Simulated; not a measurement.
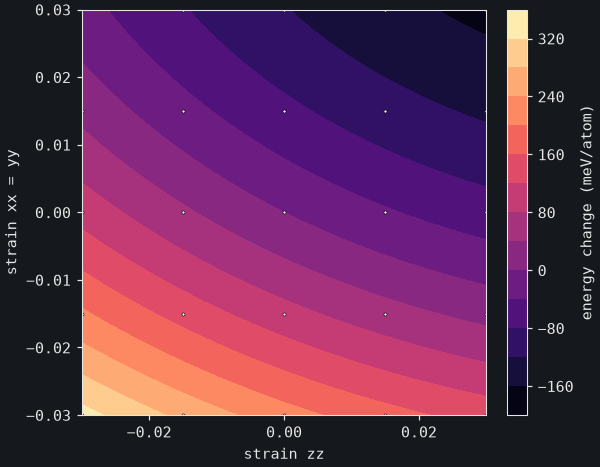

The figure shows the map of the energy change over strain zz and strain xx = yy.

Method: biaxial strain in the xy plane and strain along z of a crystal, fractional coordinates fixed, by plane-wave density functional theory with PAW datasets, free energies less that of the undisturbed cell, pressure positive in compression. Level: PBE, no spin polarisation.

For which of these solids was it computed?
A. PbF₂, Fm-3m (No. 225), 17.5 Å³/atom
B. NaI, Fm-3m (No. 225), 33.9 Å³/atom
C. ZrB, Fm-3m (No. 225), 12.6 Å³/atom

C, ZrB: energy change from −169 meV/atom to 335 meV/atom. The others give: NaI, energy change from −0.77 meV/atom to 24.09 meV/atom; PbF₂, energy change from −3.14 meV/atom to 58.82 meV/atom.

For NaI, limits of the calculation: reference crystal is not relaxed.

For PbF₂, limits of the calculation: reference crystal is not relaxed.

For ZrB, limits of the calculation: reference crystal is not relaxed.

Cost: 73 of the runs behind this (PBE single point; inputs of 2 to 3 atoms) took 1.3 to 11 s of wall time each (median 2.5 s), on one thread of various Arm Neoverse processors. The hosts were shared, so the times are rough. The program was a development build.
